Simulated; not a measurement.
**Two runs on WS2**

System: WS2 (P1, 3 atoms in the cell).
Method of run A: DFT PBEsol+D3(BJ), scalar-relativistic, plane waves, PAW, no spin polarisation.

The structure derives from a Materials Project entry. Text and figures count atoms from 1; the logs count them from 0 in places.

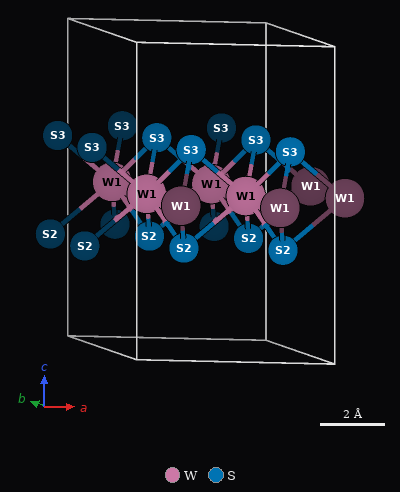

**Figure 1.** The structure as given in the input (ball-and-stick view of the 2 × 2 repeat of the cell, with the vacuum cut short, seen slightly off an axis; neighbours outside the cell are drawn fainter; atoms are numbered from 1 in the order of the input). An atom can appear more than once, as a periodic image. Near neighbours in the periodic cell (some may lie outside the picture): W has 6 S at 2.27 to 2.63 Å; S has 3 W at 2.27 to 2.63 Å.

## Input file, run A
```yaml
crystal:
  lattice:
    - [3.1835163552, 0.0, 0.0]
    - [-1.5917581776, 2.7570060369, 0.0]
    - [0.0, 0.0, 16.95057789]
  atoms:
    - { symbol: W, position: [0.3333333333, 0.6666666667, 0.0] }
    - { symbol: S, position: [0.5675718235, 0.2607908734, 0.90799949] }
    - { symbol: S, position: [0.6666666667, 0.3333333333, 0.09200051] }
basis:
  ecutwfc: 420
kpoints:
  mp_grid: { grid: [12, 12, 2] }
hamiltonian:
  xc: pbesol
  dispersion: d3bj
scf:
  occupations: { method: gaussian, width: 0.05 }
output:
  forces: true
  stress: true
  eigenvalues: true
```

Command:
```bash
dft run input.yaml --threads 1 --pin off --max-ram 2560MiB --backend cpu --events-out ev --progress --plain --runs-dir out
```

Hardware: 1 thread of Arm Neoverse V1, 24 GiB of memory available, shared host.

## Output, shortened to warnings, some set-up lines, iterations and results (run A)
```
Basis set: ecut = 420 eV, 2937 PW (Γ), exchange–correlation on 48×48×240 points (8 copies of the dense FFT grid, shifted against one another)
Symmetry: 1 space group operations
k-points: 148 of 288 (time reversal used)
Initial density: superposition of atomic densities (neutral atoms: chi_scale 0, normalization atom), corrected by the library's trained network
[...]
SCF iter   1: F=—  HF=-12029.410142 eV  |F-HF|=—  |Δ(HF+E_count)|=         —  Δρ=5.42e-3  dr2=1.07e-1  ethr=1.77e-3  ⟨swp⟩=9.4  Hψ=18428  notcnv=0
SCF iter   2: F=—  HF=-12029.459223 eV  |F-HF|=—  |Δ(HF+E_count)|=   4.91e-2  Δρ=8.08e-3  dr2=3.93e-1  ethr=4.13e-4  ⟨swp⟩=3.3  Hψ=6154  notcnv=0  recentre
SCF iter   3: F=—  HF=-12029.397690 eV  |F-HF|=—  |Δ(HF+E_count)|=   6.15e-2  Δρ=2.07e-3  dr2=6.70e-3  ethr=4.13e-4  ⟨swp⟩=3.0  Hψ=4704  notcnv=0
SCF iter   4: F=—  HF=-12029.401398 eV  |F-HF|=—  |Δ(HF+E_count)|=   3.71e-3  Δρ=1.37e-3  dr2=1.42e-2  ethr=2.58e-5  ⟨swp⟩=2.5  Hψ=5030  notcnv=0
SCF iter   5: F=—  HF=-12029.400653 eV  |F-HF|=—  |Δ(HF+E_count)|=   7.44e-4  Δρ=3.11e-4  dr2=8.96e-5  ethr=2.58e-5  ⟨swp⟩=2.1  Hψ=3158  notcnv=0
SCF iter   6: F=—  HF=-12029.400698 eV  |F-HF|=—  |Δ(HF+E_count)|=   4.51e-5  Δρ=1.02e-4  dr2=7.21e-6  ethr=3.44e-7  ⟨swp⟩=2.7  Hψ=4728  notcnv=0
SCF iter   7: F=—  HF=-12029.400708 eV  |F-HF|=—  |Δ(HF+E_count)|=   9.49e-6  Δρ=1.74e-5  dr2=6.19e-7  ethr=2.77e-8  ⟨swp⟩=2.3  Hψ=4614  notcnv=0
SCF iter   8: F=-12029.400708 eV  HF=-12029.400708 eV  |F-HF|=4.75e-9  |Δ(HF+E_count)|=   4.20e-8  Δρ=5.92e-6  dr2=4.83e-8  ethr=3.85e-10  ⟨swp⟩=9.3  Hψ=15015  notcnv=0
SCF 1 converged in 8 iterations: F = -12029.400708 eV  dr2 = 4.83e-8
SCF converged after 8 iterations
Free energy (F): -12029.400708 eV
Harris-Foulkes:  -12029.400708 eV  (|F-HF|=4.75e-9)
Internal energy: -12029.400708 eV  (E = F + TS)
E sigma→0 (E₀):  -12029.400708 eV
Fermi energy:    1.163311 eV
--- Per-component energies (eV) ---
  E_band       = -467.636043
  E_kinetic    = 666.087086
  E_local      = -12413.456120  (includes V_loc(G=0)·N_el)
  E_nonlocal   = 60.475695
  E_hartree    = 5885.425700
  E_xc         = -458.113778
  E_vxc        = -414.171424  (∫ρ·V_xc dr)
  E_paw        = -9604.543723  (= ΣΔE_a)
  E_vpaw       = -137.425597  (= ΣTr[D̂ρ^β])
  E_aug_tail   = -0.000059  (compensation charges beyond the density's cutoff)
  E_ewald      = 3835.110752
  E_disp       = -0.731952  (pairwise vdW)
  E_core_change = 0.345691  (= ΣΔE_core)
  E_smearing   = -0.000000  (= −TS)
  E_closure    = -0.000000  (closes the sum)
  Σ components = -12029.400708   (vs F -12029.400708, Δ=0.00e0)
--- Forces (eV/Å), atoms counted from 1 ---
  atom   1  W     -1.65613548    -2.07134965     0.81347232
  atom   2  S      1.48530430     2.01616682    -0.66643009
  atom   3  S      0.17084161     0.05519045    -0.14705964
  max |Σ_I F_I| component: 1.74e-5 eV/Å
--- Stress (GPa, compression-positive) ---
       -2.357865      -0.759295      -2.207516
       -0.759295      -0.909068      -3.293265
       -2.207515      -3.293264       0.856522
  P = ⅓ Tr σ = -0.8035 GPa (-8.035 kbar)
```

Run B used a changed input.

## The two runs side by side

| quantity | run A | run B |
| --- | --- | --- |
| outcome | converged | converged |
| free energy per atom (eV) | −4009.8002 | −4009.8404 |
| gap on the mesh (eV) | 1.72 | 1.74 |
| pressure (GPa) | −0.80 | −1.07 |
| largest force (eV/Å) | 2.774 | 2.376 |
| SCF iterations | 8 | 8 |
| irreducible k-points | 148 | 148 |
| plane waves at Γ | 2937 | 2937 |
| wall time (shared host) | 34 s | 34 s |

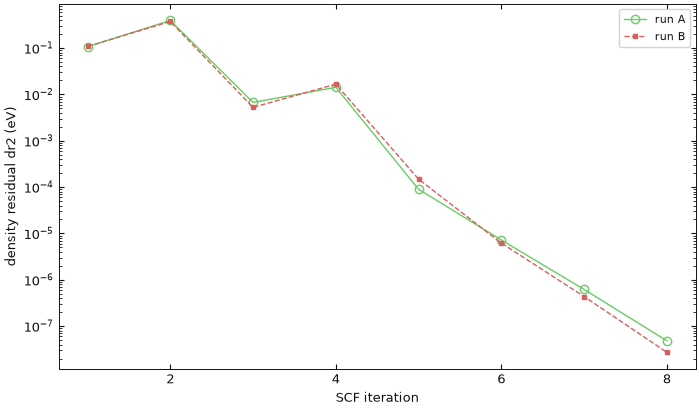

**Figure 2.** Convergence of the two runs: density residual dr2 against the SCF iteration. Run A takes 8 iterations in all, and run B takes 8.

Which change of the input explains these differences?

The change (lines with − go, lines with + come):
```diff
-    - { symbol: S, position: [0.5675718235, 0.2607908734, 0.90799949] }
+    - { symbol: S, position: [0.6715260901, 0.4058757933, 0.90799949] }
```

With the same functional and potentials, run B lies 40.2 meV per atom lower. The pressure goes from −0.80 to −1.07 GPa. The largest force goes from 2.774 to 2.376 eV/Å. The number of SCF iterations is the same.

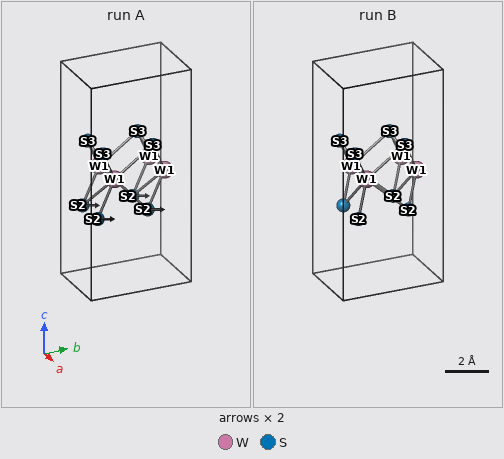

**Figure 3.** The two input geometries at one scale (ball-and-stick view of the 2 × 2 repeat of the cell, with the vacuum cut short, seen slightly off an axis). The black arrows on the first give the shifts of the atoms relative to the cell, magnified 2 times. The largest move is that of S2, 0.41 Å. W stays in place. The cell doesn't change. Among the contacts that change: W1–S2 2.270 → 2.568 Å.

## Output, shortened to warnings, some set-up lines, iterations and results (run B)
```
Basis set: ecut = 420 eV, 2937 PW (Γ), exchange–correlation on 48×48×240 points (8 copies of the dense FFT grid, shifted against one another)
Symmetry: 1 space group operations
k-points: 148 of 288 (time reversal used)
Initial density: superposition of atomic densities (neutral atoms: chi_scale 0, normalization atom), corrected by the library's trained network
[...]
SCF iter   1: F=—  HF=-12029.530681 eV  |F-HF|=—  |Δ(HF+E_count)|=         —  Δρ=5.49e-3  dr2=1.08e-1  ethr=1.77e-3  ⟨swp⟩=9.4  Hψ=18455  notcnv=0
SCF iter   2: F=—  HF=-12029.578054 eV  |F-HF|=—  |Δ(HF+E_count)|=   4.74e-2  Δρ=8.08e-3  dr2=3.75e-1  ethr=4.14e-4  ⟨swp⟩=3.3  Hψ=6222  notcnv=0  recentre
SCF iter   3: F=—  HF=-12029.518099 eV  |F-HF|=—  |Δ(HF+E_count)|=   6.00e-2  Δρ=2.02e-3  dr2=5.25e-3  ethr=4.14e-4  ⟨swp⟩=3.0  Hψ=4693  notcnv=0
SCF iter   4: F=—  HF=-12029.522771 eV  |F-HF|=—  |Δ(HF+E_count)|=   4.67e-3  Δρ=1.27e-3  dr2=1.66e-2  ethr=2.02e-5  ⟨swp⟩=2.5  Hψ=5173  notcnv=0
SCF iter   5: F=—  HF=-12029.521290 eV  |F-HF|=—  |Δ(HF+E_count)|=   1.48e-3  Δρ=3.13e-4  dr2=1.48e-4  ethr=2.02e-5  ⟨swp⟩=2.2  Hψ=3479  notcnv=0
SCF iter   6: F=—  HF=-12029.521352 eV  |F-HF|=—  |Δ(HF+E_count)|=   6.18e-5  Δρ=1.04e-4  dr2=6.18e-6  ethr=5.69e-7  ⟨swp⟩=2.1  Hψ=3829  notcnv=0
SCF iter   7: F=—  HF=-12029.521331 eV  |F-HF|=—  |Δ(HF+E_count)|=   2.11e-5  Δρ=1.77e-5  dr2=4.35e-7  ethr=2.38e-8  ⟨swp⟩=2.3  Hψ=4681  notcnv=0
SCF iter   8: F=-12029.521331 eV  HF=-12029.521331 eV  |F-HF|=2.26e-8  |Δ(HF+E_count)|=   1.18e-8  Δρ=5.12e-6  dr2=2.72e-8  ethr=3.85e-10  ⟨swp⟩=9.2  Hψ=14861  notcnv=0
SCF 1 converged in 8 iterations: F = -12029.521331 eV  dr2 = 2.72e-8
SCF converged after 8 iterations
Free energy (F): -12029.521331 eV
Harris-Foulkes:  -12029.521331 eV  (|F-HF|=2.26e-8)
Internal energy: -12029.521331 eV  (E = F + TS)
E sigma→0 (E₀):  -12029.521331 eV
Fermi energy:    1.142477 eV
--- Per-component energies (eV) ---
  E_band       = -467.621107
  E_kinetic    = 665.816198
  E_local      = -12412.186274  (includes V_loc(G=0)·N_el)
  E_nonlocal   = 60.400741
  E_hartree    = 5884.927276
  E_xc         = -458.066282
  E_vxc        = -414.112647  (∫ρ·V_xc dr)
  E_paw        = -9604.511889  (= ΣΔE_a)
  E_vpaw       = -137.395634  (= ΣTr[D̂ρ^β])
  E_aug_tail   = -0.000059  (compensation charges beyond the density's cutoff)
  E_ewald      = 3834.485282
  E_disp       = -0.732015  (pairwise vdW)
  E_core_change = 0.345691  (= ΣΔE_core)
  E_smearing   = -0.000000  (= −TS)
  E_closure    = 0.000000  (closes the sum)
  Σ components = -12029.521331   (vs F -12029.521331, Δ=0.00e0)
--- Forces (eV/Å), atoms counted from 1 ---
  atom   1  W     -1.25512173     1.93257070     0.57860720
  atom   2  S      1.28272580    -1.82882234    -0.42044033
  atom   3  S     -0.02760270    -0.10375669    -0.15816094
  max |Σ_I F_I| component: 8.34e-6 eV/Å
--- Stress (GPa, compression-positive) ---
       -1.072407      -0.355125      -2.200562
       -0.355125      -2.559519       2.897079
       -2.200561       2.897079       0.424783
  P = ⅓ Tr σ = -1.0690 GPa (-10.690 kbar)
```

For both runs: Spin–orbit coupling is left out, which matters for W.
